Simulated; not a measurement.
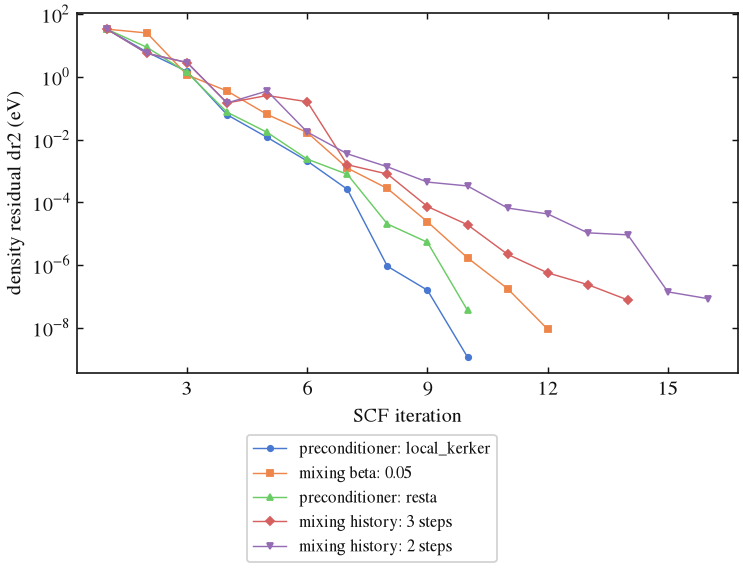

Convergence of one system under several settings.
The run: CuO (Cccm, 4 atoms in the cell), by DFT PBEsol, scalar-relativistic, plane waves, PAW; cutoff 420 eV, 14×14×8 k-mesh, Gaussian smearing of 0.1 eV.

Q: Which runs converged, and in how many iterations?

A: “preconditioner: local_kerker” converged in 10 iterations. “preconditioner: resta” converged in 10 iterations. “mixing beta: 0.05” converged in 12 iterations. “mixing history: 3 steps” converged in 14 iterations. “mixing history: 2 steps” converged in 16 iterations.

The converged runs agree in energy within 1 meV per atom.

Run times: 5 timed runs behind this (PBEsol single point) took 8.7 to 13 s of wall time each (median 10 s), on one thread of virtual AMD Turin (Zen 5). Shared hosts; development build.
